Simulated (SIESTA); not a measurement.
**Energy of WO$_{3}$ along an even scaling of the cell**

System: WO$_{3}$ (P6/mmm, 12 atoms in the cell).
Method: Kohn-Sham DFT of a periodic cell, PBEsol, PseudoDojo 0.4 standard, converted to PSML, no spin polarisation (SIESTA 5.4.2).

The 7 runs differ only in the geometry, by an even scaling of the cell at fixed fractional positions. The structure derives from an entry of the Crystallography Open Database.

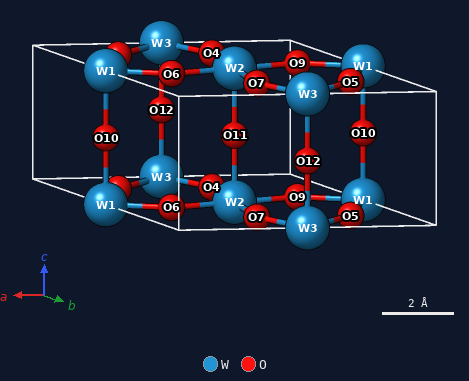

Figure 1. The structure of run 4 (ball-and-stick view of the cell of the calculation, seen at an oblique angle; atoms are numbered from 1 in the order of the input). An atom can appear more than once, as a periodic image.

## Input of run 4
```
SystemName                      WO3
SystemLabel                     WO3
NumberOfSpecies                 2
NumberOfAtoms                   12
%block ChemicalSpeciesLabel
  1  74 W
  2   8 O
%endblock ChemicalSpeciesLabel

LatticeConstant                 1.0 Ang
%block LatticeVectors
     7.2980000000     0.0000000000     0.0000000000
    -3.6490000000     6.3202533968     0.0000000000
     0.0000000000     0.0000000000     3.8990000000
%endblock LatticeVectors
AtomicCoordinatesFormat         Fractional
%block AtomicCoordinatesAndAtomicSpecies
     0.0000000000     0.5000000000     0.0000000000  1  W
     0.5000000000     0.5000000000     0.0000000000  1  W
     0.5000000000     0.0000000000     0.0000000000  1  W
     0.4240000000     0.2120000000     0.0000000000  2  O
     0.2120000000     0.7880000000     0.0000000000  2  O
     0.7880000000     0.5760000000     0.0000000000  2  O
     0.5760000000     0.7880000000     0.0000000000  2  O
     0.7880000000     0.2120000000     0.0000000000  2  O
     0.2120000000     0.4240000000     0.0000000000  2  O
     0.0000000000     0.5000000000     0.5000000000  2  O
     0.5000000000     0.5000000000     0.5000000000  2  O
     0.5000000000     0.0000000000     0.5000000000  2  O
%endblock AtomicCoordinatesAndAtomicSpecies

%block kgrid.MonkhorstPack
    3   0   0  0.0
    0   3   0  0.0
    0   0   5  0.0
%endblock kgrid.MonkhorstPack
XC.Functional                   GGA
XC.Authors                      PBEsol
PAO.BasisSize                   DZP
PAO.EnergyShift                 0.003 Ry
Mesh.Cutoff                     800 Ry
OccupationFunction              FD
ElectronicTemperature           0.05 eV
MaxSCFIterations                120
SCF.MustConverge                false
SCF.Mixer.Method                Pulay
SCF.Mixer.Weight                0.25
SCF.Mixer.History               8
SCF.DM.Tolerance                5.0e-05
SCF.H.Tolerance                 1.0e-03 eV
WriteForces                     true
Charge.Mulliken                 end
%block PAO.Basis
  W 5
  n=5 0 2
    3.045 0.000
  n=6 0 2
    7.595 0.000
  n=5 1 2
    3.655 0.000
  n=6 1 1
    7.595
  n=5 2 2
    6.615 0.000
%endblock PAO.Basis
```

Command:
```bash
siesta < WO3.fdf > WO3.out 2>&1
```

Run 3 differs from it as follows:
```diff
-     7.2980000000     0.0000000000     0.0000000000
-    -3.6490000000     6.3202533968     0.0000000000
-     0.0000000000     0.0000000000     3.8990000000
+     7.2490186584     0.0000000000     0.0000000000
+    -3.6245093292     6.2778343107     0.0000000000
+     0.0000000000     0.0000000000     3.8728314263
```

## Results, with one run withheld

```tsv
run	volume per atom (Å³)	free energy per atom, from the lowest run given (meV)	pressure (GPa)	gap on the mesh (eV)
1	14.088	85.40	22.98	0.44
2	14.387	48.42	16.69	0.42
3	14.687	?	?	?
4	14.987	6.83	5.96	0.38
5	15.287	0.00	1.41	0.35
6	15.586	1.23	−2.64	0.33
7	15.886	9.67	−6.32	0.31
```

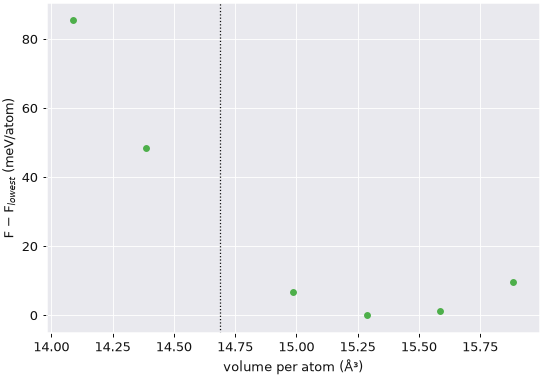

Figure 2. Free energy per atom of the runs given; the dotted line marks run 3.

What should run 3 give?

A cubic polynomial in V^(−2/3) (the Birch–Murnaghan form), fitted to the 6 runs given, misses them by at most 0.02 meV per atom. With x = V^(−2/3) − 0.16431 Å⁻², it reads F = 5.8313 + 4711.2 x + 8.9222e+05 x² + 1.9196e+06 x³ (meV per atom). At run 3 it gives 22.59 meV per atom, and the run itself gives 22.61. The slope of the fit gives a pressure −dF/dV of 11.02 GPa there, and the run prints 11.02 GPa. The fit has its minimum at 15.387 Å³ per atom, where V d²F/dV² gives 212 GPa. Cell shape and fractional positions are held, so this is the stiffness under even scaling; the relaxed bulk modulus wasn't computed. The gap on the mesh goes, without turning, from 0.44 eV in run 1 to 0.31 eV in run 7; run 3 has 0.40 eV. These are gaps of this functional on this mesh, which can miss the band edges; they aren't the measured gap.

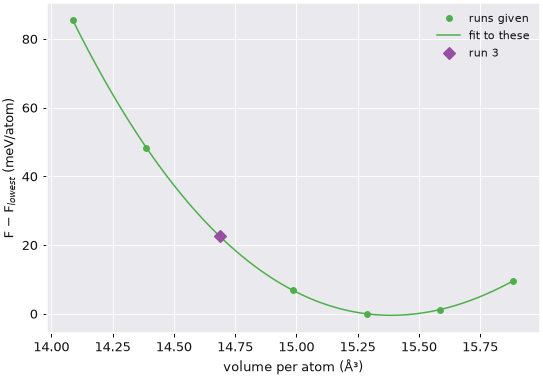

Figure 3. The fit and the withheld run.

## Some lines of the output (run 3)
```
[...]
outcell: Cell volume (Ang**3)        :    176.2453
stepf: Fermi-Dirac step function
siesta: Etot    =    -10176.169765
siesta: FreeEng =    -10176.169765
        iscf     Eharris(eV)        E_KS(eV)     FreeEng(eV)     dDmax    Ef(eV) dHmax(eV)
siesta: E_KS(eV) =           -10226.3810
siesta: E_KS - E_eggbox =    -10226.3810
siesta: Etot    =    -10226.381040
siesta: FreeEng =    -10226.383579
siesta:         Fermi =      -6.704558
siesta: Cell volume =        176.245347 Ang**3
    Orbital volume contribution        =           5.953559 eV
```

Notes: Points of doubt noted for this run: mulliken charges of long orbitals. Spin–orbit coupling is left out, which matters for W. With a small basis of atomic orbitals these values can differ much from converged plane-wave results.

Run times: 7 timed runs behind this (PBEsol single point; inputs of 12 atoms) took 92 s to 1.8 min of wall time each (median 1.7 min), on one thread of Arm Neoverse V2. Launch command of the longest: `siesta WO3.fdf > WO3.out 2>&1`. The hosts were shared with other jobs, which can slow a run.
